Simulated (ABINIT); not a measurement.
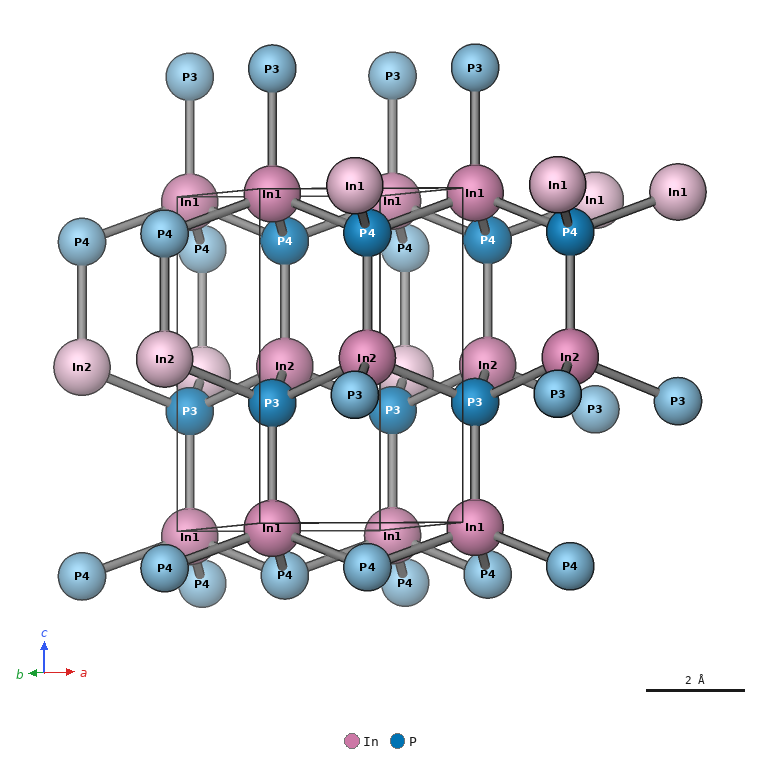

Fig. 1: The input geometry (ball-and-stick view of the cell of the calculation, repeated 2 × 2 × 1, seen at an oblique angle; neighbours outside the cell are drawn fainter; atoms are numbered from 1 in the order of the input). An atom can appear more than once, as a periodic image.

## Single-point calculation, with input and output: InP (part 1 of 3)

The run: single-point calculation of InP (P6₃mc, 4 atoms in the cell). Method and program: Kohn-Sham DFT of a periodic cell, r2SCAN, JTH PAW PBE v2.0, no spin polarisation (ABINIT 10.8.3).

The structure derives from a Materials Project entry.

Output
```
.Version 10.8.3 of ABINIT
 Symmetries : space group P6_3 m c (#186); Bravais hP (primitive hexag.)
================================================================================
 Values of the parameters that define the memory need of the present run
     intxc =       0    ionmov =       0      iscf =      17    lmnmax =      18
     lnmax =       6     mgfft =      60  mpssoang =       3    mqgrid =    4032
     natom =       4  nloc_mem =       2    nspden =       1   nspinor =       1
    nsppol =       1      nsym =      12    n1xccc =       1    ntypat =       2
    occopt =       3   xclevel =       2
       mpw =        4429          nfft =       96000          nkpt =          24
 PAW method is used; the additional fine FFT grid is defined by:
   mgfftf=        90    nfftf =    225000
================================================================================
================================================================================

--------------------------------------------------------------------------------
------------- Echo of variables that govern the present computation ------------
--------------------------------------------------------------------------------
 -outvars: echo values of preprocessed input variables --------
            acell      7.8765875919E+00  7.8765875918E+00  1.2925707927E+01 Bohr
              amu      1.14820000E+02  3.09737620E+01
             ecut      2.60000000E+01 Hartree
              ixc     -497498
         kptrlatt        7    0    0      0    7    0      0    0    4
          kptrlen      5.17028317E+01
            natom           4
            nband          22
            ngfft          40      40      60
          ngfftdg          50      50      90
             nkpt          24
            nstep         100
             nsym          12
           ntypat           2
           occopt           3
        pawecutdg      4.80000000E+01 Hartree
         pawxcdev           0
           prtden           0
        prtebands           0
           prteig           0
          prtkden           1
           prtvol           2
            prtwf           0
            rprim      1.0000000000E+00  0.0000000000E+00  0.0000000000E+00
                      -5.0000000000E-01  8.6602540380E-01  0.0000000000E+00
                       0.0000000000E+00  0.0000000000E+00  1.0000000000E+00
          spgroup         186
           tolvrs      1.00000000E-07
           tsmear      1.83746611E-03 Hartree
            typat      1  1  2  2
          usekden           1
           useylm           1
           xangst      1.7638858600E-11  2.4064598061E+00  1.3423480503E-03
                       2.0840553253E+00  1.2032299030E+00  3.4213373807E+00
                       1.7638858600E-11  2.4064598061E+00  2.5636607665E+00
                       2.0840553253E+00  1.2032299030E+00  5.9836557991E+00
            xcart      3.3332611928E-11  4.5475499665E+00  2.5366701808E-03
                       3.9382937960E+00  2.2737749833E+00  6.4653906339E+00
                       3.3332611928E-11  4.5475499665E+00  4.8446167283E+00
                       3.9382937960E+00  2.2737749833E+00  1.1307470692E+01
             xred      3.3333333333E-01  6.6666666667E-01  1.9625000000E-04
                       6.6666666667E-01  3.3333333333E-01  5.0019625000E-01
                       3.3333333333E-01  6.6666666667E-01  3.7480475000E-01
                       6.6666666667E-01  3.3333333333E-01  8.7480475000E-01
            znucl       49.00000   15.00000

================================================================================

 chkinp: Checking input parameters for consistency.

================================================================================
== DATASET  1 ==================================================================

--- !DatasetInfo
iteration_state: {dtset: 1, }
dimensions: {natom: 4, nkpt: 24, mband: 22, nsppol: 1, nspinor: 1, nspden: 1, mpw: 4429, }
cutoff_energies: {ecut:  26.0, pawecutdg:  48.0, }
electrons: {nelect:   3.60000000E+01, charge:   0.00000000E+00, occopt:   3.00000000E+00, tsmear:   1.83746611E-03, }
meta: {optdriver: 0, ionmov: 0, optcell: 0, iscf: 17, paral_kgb: 0, }
...

 Real(R)+Recip(G) space primitive vectors, cartesian coordinates (Bohr,Bohr^-1):
 R(1)=  7.8765876  0.0000000  0.0000000  G(1)=  0.1269585  0.0732995  0.0000000
 R(2)= -3.9382938  6.8213249  0.0000000  G(2)=  0.0000000  0.1465991  0.0000000
 R(3)=  0.0000000  0.0000000 12.9257079  G(3)=  0.0000000  0.0000000  0.0773652
 Unit cell volume ucvol=  6.9448230E+02 bohr^3
 Angles (23,13,12)=  9.00000000E+01  9.00000000E+01  1.20000000E+02 degrees

 Coarse grid specifications (used for wave-functions):

 getcut: wavevector=  0.0000  0.0000  0.0000  ngfft=  40  40  60
         ecut(hartree)=     26.000   => boxcut(ratio)=   2.02230

 Fine grid specifications (used for densities):

 getcut: wavevector=  0.0000  0.0000  0.0000  ngfft=  50  50  90
         ecut(hartree)=     48.000   => boxcut(ratio)=   2.03593

--- Pseudopotential description ------------------------------------------------
- pspini: atom type   1  psp file is ./In.GGA_PBE-JTH.xml
 Pseudopotential format is: paw10
 basis_size (lnmax)=  6 (lmn_size= 18), orbitals=   0   0   1   1   2   2
 Spheres core radius: rc_sph= 2.50644782
 Shapefunction is BESSEL type: shapef(r,l)=aa(1,l)*jl(q(1,l)*r)+aa(2,l)*jl(q(2,l)*r)
 Radius for shape functions =  1.40569481
 Compensation charge density is not taken into account in XC energy/potential

- pspini: atom type   2  psp file is ./P.GGA_PBE-JTH.xml
 Pseudopotential format is: paw10
 basis_size (lnmax)=  4 (lmn_size=  8), orbitals=   0   0   1   1
 Spheres core radius: rc_sph= 1.60765221
 Shapefunction is SIN type: shapef(r)=[sin(pi*r/rshp)/(pi*r/rshp)]**2
 Radius for shape functions =  1.60765221
 Compensation charge density is not taken into account in XC energy/potential

   1.87858537E+03                                ecore*ucvol(ha*bohr**3)
--------------------------------------------------------------------------------

================================================================================

--- !BeginCycle
iteration_state: {dtset: 1, }
solver: {iscf: 17, nstep: 100, nline: 4, wfoptalg: 10, }
tolerances: {tolvrs: 1.00E-07, }
...

     iter   Etot(hartree)      deltaE(h)  residm     nres2
 ETOT  1  -87.394430552164    -8.739E+01 1.675E-01 8.204E+00
 ETOT  2  -87.202604900009     1.918E-01 1.574E-02 5.103E+00
 ETOT  3  -87.200585542700     2.019E-03 4.807E-03 1.739E+00
 ETOT  4  -87.200099648911     4.859E-04 2.352E-03 6.324E-02
 ETOT  5  -87.200155401570    -5.575E-05 1.813E-03 1.687E-03
 ETOT  6  -87.200163778929    -8.377E-06 5.936E-04 1.281E-03
 ETOT  7  -87.200164672178    -8.932E-07 6.424E-04 2.216E-05
 ETOT  8  -87.200164698161    -2.598E-08 1.609E-04 8.250E-06
 ETOT  9  -87.200164698355    -1.943E-10 1.791E-04 2.330E-07
 ETOT 10  -87.200164698147     2.085E-10 1.076E-04 1.490E-08

 At SCF step   10       nres2   =  1.49E-08 < tolvrs=  1.00E-07 =>converged.

Result for kinetic energy density :

--------------------------------------------------------------------------------
 Total kinetic energy density [Ha/Bohr^3]
)     Maximum=    1.0919E+00  at reduced coord.    0.7200    0.4200    0.5222
)     Minimum=    6.5755E-04  at reduced coord.    0.0000    0.0000    0.1778
   Integrated=    3.2924E+01
--------------------------------------------------------------------------------

 Cartesian components of stress tensor (hartree/bohr^3)
  sigma(1 1)=  6.48311030E-06  sigma(3 2)=  0.00000000E+00
  sigma(2 2)=  6.48311026E-06  sigma(3 1)=  0.00000000E+00
  sigma(3 3)=  5.43986088E-06  sigma(2 1)= -2.85978902E-14

--- !ResultsGS
iteration_state: {dtset: 1, }
comment   : Summary of ground state results
lattice_vectors:
- [  7.8765876,   0.0000000,   0.0000000, ]
- [ -3.9382938,   6.8213249,   0.0000000, ]
- [  0.0000000,   0.0000000,  12.9257079, ]
lattice_lengths: [   7.87659,    7.87659,   12.92571, ]
lattice_angles: [ 90.000,  90.000, 120.000, ] # degrees, (23, 13, 12)
lattice_volume:   6.9448230E+02
convergence: {deltae:  2.085E-10, res2:  1.490E-08, residm:  1.076E-04, diffor: null, }
etotal    :  -8.72001647E+01
entropy   :   0.00000000E+00
fermie    :   1.79359498E-01
cartesian_stress_tensor: # hartree/bohr^3
- [  6.48311030E-06,  -2.85978902E-14,   0.00000000E+00, ]
- [ -2.85978902E-14,   6.48311026E-06,   0.00000000E+00, ]
- [  0.00000000E+00,   0.00000000E+00,   5.43986088E-06, ]
pressure_GPa:  -1.8051E-01
xred      :
- [  3.3333E-01,   6.6667E-01,   1.9625E-04, In]
- [  6.6667E-01,   3.3333E-01,   5.0020E-01, In]
- [  3.3333E-01,   6.6667E-01,   3.7480E-01,  P]
- [  6.6667E-01,   3.3333E-01,   8.7480E-01,  P]
cartesian_forces: # hartree/bohr
- [ -0.00000000E+00,  -3.15791462E-27,   5.18462274E-05, ]
- [ -0.00000000E+00,   6.94741216E-27,   5.18462274E-05, ]
- [ -0.00000000E+00,  -3.15791462E-27,  -5.18462274E-05, ]
- [ -0.00000000E+00,  -6.31582924E-28,  -5.18462274E-05, ]
force_length_stats: {min:   5.18462274E-05, max:   5.18462274E-05, mean:   5.18462274E-05, }
...

 Integrated electronic density in atomic spheres:
 ------------------------------------------------
 Atom  Sphere_radius  Integrated_density
    1        2.50645         11.19400531
    2        2.50645         11.19400531
    3        1.60765          1.55553435
    4        1.60765          1.55553435

================================================================================

 ----iterations are completed or convergence reached----

 Mean square residual over all n,k,spin=   50.886E-08; max=  10.761E-05
   0.0000  0.0000  0.0000    1  7.60781E-08 kpt; spin; max resid(k); each band:
  5.47E-12 1.36E-12 1.09E-12 1.09E-12 5.76E-13 5.89E-13 6.65E-14 5.60E-14
  3.09E-14 2.85E-14 6.39E-11 2.89E-11 2.33E-12 2.68E-12 2.77E-12 4.43E-12
  3.50E-12 3.70E-12 2.37E-11 2.76E-11 2.65E-09 7.61E-08
   0.1429  0.0000  0.0000    1  1.09301E-05 kpt; spin; max resid(k); each band:
  5.51E-12 1.95E-12 1.21E-12 1.02E-12 6.38E-13 5.09E-13 9.26E-14 9.29E-14
  5.99E-14 3.74E-14 4.42E-11 2.66E-11 3.20E-12 5.86E-12 1.08E-11 2.44E-12
  3.31E-12 4.09E-12 2.51E-11 5.01E-11 2.19E-07 1.09E-05
   0.2857  0.0000  0.0000    1  4.30871E-05 kpt; spin; max resid(k); each band:
  5.74E-12 3.71E-12 1.10E-12 8.03E-13 3.35E-13 6.16E-13 2.09E-13 1.15E-13
  1.57E-13 5.00E-14 3.90E-11 1.99E-11 8.71E-12 7.14E-12 1.22E-11 1.88E-12
  5.28E-12 3.06E-12 9.43E-12 2.67E-11 1.39E-07 4.31E-05
   0.4286  0.0000  0.0000    1  3.76344E-05 kpt; spin; max resid(k); each band:
  5.77E-12 4.94E-12 1.08E-12 8.35E-13 2.53E-13 4.59E-13 2.74E-13 2.17E-13
  1.30E-13 5.93E-14 2.77E-11 1.69E-11 5.15E-12 1.08E-11 2.11E-12 1.51E-12
  6.61E-12 3.67E-12 1.21E-11 2.29E-11 3.19E-10 3.76E-05
   0.1429  0.1429  0.0000    1  1.46528E-07 kpt; spin; max resid(k); each band:
  5.58E-12 3.22E-12 1.07E-12 8.76E-13 6.45E-13 4.96E-13 1.18E-13 1.47E-13
  8.29E-14 7.84E-14 4.35E-11 2.24E-11 7.10E-12 8.69E-12 1.28E-11 7.43E-12
  4.02E-12 3.27E-12 4.95E-11 2.49E-10 1.14E-09 1.47E-07
   0.2857  0.1429  0.0000    1  1.07609E-04 kpt; spin; max resid(k); each band:
  5.72E-12 4.61E-12 8.42E-13 9.06E-13 3.75E-13 5.48E-13 2.05E-13 1.58E-13
  1.61E-13 8.70E-14 5.03E-11 1.84E-11 1.10E-11 1.35E-11 5.49E-12 4.75E-12
  3.83E-12 4.26E-12 3.97E-11 1.98E-09 7.10E-10 1.08E-04
   0.4286  0.1429  0.0000    1  5.04290E-06 kpt; spin; max resid(k); each band:
  5.69E-12 5.18E-12 8.08E-13 9.72E-13 2.36E-13 4.68E-13 2.39E-13 2.27E-13
  1.38E-13 7.75E-14 2.52E-11 1.41E-11 8.51E-12 1.04E-11 2.75E-12 3.66E-12
  7.21E-12 4.51E-12 2.47E-11 2.82E-11 5.25E-11 5.04E-06
   0.2857  0.2857  0.0000    1  1.07845E-05 kpt; spin; max resid(k); each band:
  5.51E-12 5.41E-12 7.49E-13 6.82E-13 4.17E-13 5.27E-13 1.81E-13 1.35E-13
  1.69E-13 1.05E-13 2.51E-11 1.51E-11 1.67E-11 1.23E-11 7.41E-12 2.28E-12
  3.25E-12 3.14E-12 3.30E-12 6.51E-10 1.09E-09 1.08E-05
   0.0000  0.0000  0.2500    1  1.07475E-06 kpt; spin; max resid(k); each band:
  4.95E-12 2.04E-12 1.05E-12 1.01E-12 6.32E-13 6.32E-13 6.66E-14 5.17E-14
  3.84E-14 3.27E-14 5.46E-11 2.90E-11 5.61E-12 1.16E-11 2.92E-12 2.90E-12
  3.79E-12 3.57E-12 2.38E-11 2.77E-11 1.08E-08 1.07E-06
   0.1429  0.0000  0.2500    1  2.44318E-05 kpt; spin; max resid(k); each band:
  5.08E-12 2.71E-12 1.16E-12 8.78E-13 7.21E-13 5.42E-13 1.31E-13 7.45E-14
  8.21E-14 4.39E-14 4.93E-11 2.97E-11 6.18E-12 1.23E-11 7.19E-12 2.56E-12
  5.78E-12 3.41E-12 1.75E-11 9.20E-11 2.86E-08 2.44E-05
   0.2857  0.0000  0.2500    1  1.67876E-07 kpt; spin; max resid(k); each band:
  5.49E-12 4.10E-12 1.06E-12 6.97E-13 7.06E-13 3.90E-13 2.46E-13 2.13E-13
  1.06E-13 6.33E-14 3.61E-11 2.22E-11 1.10E-11 1.34E-11 5.93E-12 1.97E-12
  3.96E-12 2.69E-12 1.32E-11 3.11E-11 4.77E-10 1.68E-07
   0.4286  0.0000  0.2500    1  2.07770E-08 kpt; spin; max resid(k); each band:
  5.85E-12 5.09E-12 1.04E-12 5.99E-13 7.04E-13 3.16E-13 3.43E-13 2.63E-13
  9.76E-14 7.40E-14 2.58E-11 1.84E-11 8.30E-12 9.48E-12 6.90E-12 1.62E-12
  4.13E-12 2.31E-12 1.14E-11 1.05E-11 4.19E-10 2.08E-08
   0.1429  0.1429  0.2500    1  2.12301E-05 kpt; spin; max resid(k); each band:
  5.32E-12 3.68E-12 1.05E-12 8.73E-13 7.00E-13 5.83E-13 1.49E-13 1.33E-13
  1.02E-13 9.48E-14 5.56E-11 2.55E-11 8.93E-12 1.16E-11 7.41E-12 5.11E-12
  5.33E-12 3.91E-12 7.79E-11 9.20E-10 3.66E-07 2.12E-05
   0.2857  0.1429  0.2500    1  7.56775E-08 kpt; spin; max resid(k); each band:
  5.63E-12 4.81E-12 8.56E-13 8.68E-13 5.87E-13 5.07E-13 2.45E-13 2.08E-13
  1.45E-13 9.98E-14 3.72E-11 1.81E-11 1.04E-11 9.88E-12 4.91E-12 5.05E-12
  4.94E-12 3.91E-12 2.64E-11 8.96E-11 8.48E-10 7.57E-08
   0.4286  0.1429  0.2500    1  1.60194E-06 kpt; spin; max resid(k); each band:
  5.90E-12 5.32E-12 7.83E-13 8.43E-13 5.79E-13 5.13E-13 2.39E-13 2.37E-13
  1.31E-13 9.51E-14 2.34E-11 1.95E-11 9.44E-12 7.98E-12 4.17E-12 5.10E-12
  4.53E-12 5.22E-12 1.98E-11 3.39E-10 2.78E-08 1.60E-06
   0.2857  0.2857  0.2500    1  3.44815E-06 kpt; spin; max resid(k); each band:
  5.61E-12 5.48E-12 7.02E-13 7.96E-13 7.21E-13 4.10E-13 2.05E-13 1.64E-13
  1.61E-13 1.30E-13 2.03E-11 1.99E-11 9.17E-12 1.19E-11 8.70E-12 3.97E-12
  6.49E-12 4.95E-12 3.40E-11 1.48E-11 1.30E-09 3.45E-06
   0.0000  0.0000  0.5000    1  6.09189E-08 kpt; spin; max resid(k); each band:
  3.58E-12 3.58E-12 8.48E-13 9.35E-13 8.69E-13 8.44E-13 6.38E-14 4.78E-14
  4.84E-14 5.75E-14 3.73E-11 4.16E-11 8.51E-12 8.54E-12 3.52E-12 4.28E-12
  4.89E-12 3.35E-12 2.05E-11 2.04E-11 1.40E-09 6.09E-08
   0.1429  0.0000  0.5000    1  1.62893E-08 kpt; spin; max resid(k); each band:
  4.00E-12 4.00E-12 1.00E-12 1.00E-12 6.88E-13 6.88E-13 1.01E-13 1.01E-13
  5.90E-14 5.98E-14 3.82E-11 3.94E-11 1.12E-11 1.12E-11 8.56E-12 7.75E-12
  2.94E-12 2.91E-12 1.40E-11 3.19E-10 7.91E-09 1.63E-08
   0.2857  0.0000  0.5000    1  5.05525E-11 kpt; spin; max resid(k); each band:
  4.89E-12 4.89E-12 9.28E-13 9.32E-13 5.33E-13 5.55E-13 2.70E-13 2.70E-13
  8.85E-14 8.80E-14 3.60E-11 3.61E-11 1.01E-11 1.01E-11 6.42E-12 5.98E-12
  2.30E-12 2.30E-12 1.00E-11 1.02E-11 2.54E-11 5.06E-11
   0.4286  0.0000  0.5000    1  2.12997E-11 kpt; spin; max resid(k); each band:
  5.53E-12 5.51E-12 9.02E-13 8.98E-13 4.47E-13 4.47E-13 3.07E-13 3.07E-13
  9.61E-14 1.01E-13 2.07E-11 2.13E-11 9.46E-12 9.49E-12 5.33E-12 4.95E-12
  1.96E-12 1.96E-12 1.21E-11 1.20E-11 5.39E-12 1.49E-11
   0.1429  0.1429  0.5000    1  3.51735E-09 kpt; spin; max resid(k); each band:
  4.62E-12 4.62E-12 9.02E-13 9.03E-13 7.10E-13 7.16E-13 1.52E-13 1.52E-13
  1.03E-13 1.03E-13 3.20E-11 3.35E-11 1.22E-11 1.12E-11 7.28E-12 6.26E-12
  5.66E-12 5.34E-12 1.68E-10 8.09E-11 1.81E-09 3.52E-09
   0.2857  0.1429  0.5000    1  2.32636E-10 kpt; spin; max resid(k); each band:
```

Command: `abinit run.abi > log 2>&1`.
